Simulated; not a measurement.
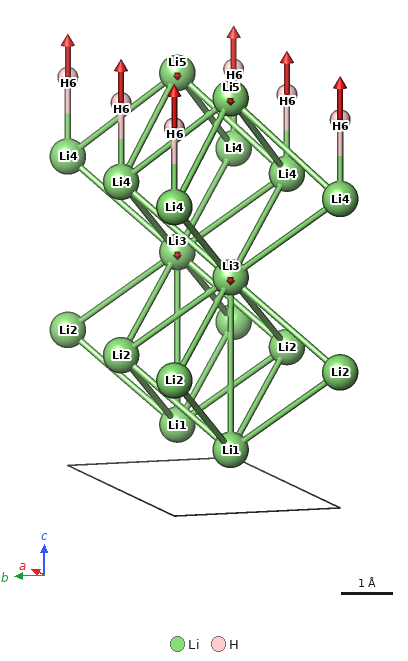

This is a constrained relaxation of a slab of composition Li₅H (cut from the Im-3m phase). The starting structure is drawn; red arrows show the displacements, 3 times their true length.

Style: ball-and-stick. Shown: the 2 × 1 repeat of the cell, outlined in the plane, without the vacuum, from a free direction.

Case: H put over a Li atom of a lower plane. The slab is the (1 0 0) face of Li with H on it. 2 atoms are held fixed.

The calculation used an electronic-structure code, DFT r2SCAN, scalar-relativistic, plane waves, PAW. (plane-wave cutoff 500 eV; k-point mesh 8 × 8 × 1; occupations gaussian; smearing width 0.1 eV; no spin polarisation; dipole correction; atoms relaxed in a fixed cell; force threshold 0.03 eV/Å; at most 70 steps)

Question: What did the optimiser do to the structure, and how much energy did it gain?

Answer: The energy falls by 0.178 eV per cell of the calculation in 3 geometry steps. The largest force component left free by the constraints goes from 1.3 to 0.005 eV/Å. The atom that moves furthest is H6 (0.30 Å along the normal (+c)). Largest moves by element: H 0.30 Å, Li 0.06 Å. The cell stays as it was. Some distances before and after: Li4–H6 1.601 → 1.874 Å, Li1–Li3 3.484 → 3.427 Å, Li3–Li4 3.022 → 3.068 Å, Li4–Li5 3.083 → 3.039 Å. Among the angles between lasting bonds that change: Li4–Li5–Li4 105.8° → 108.0°. The run took roughly 2.5 core-minutes on a shared host.

Limits of the set-up: the periodic images lie only 3.5 Å apart, so the values are limited by the cell's size.
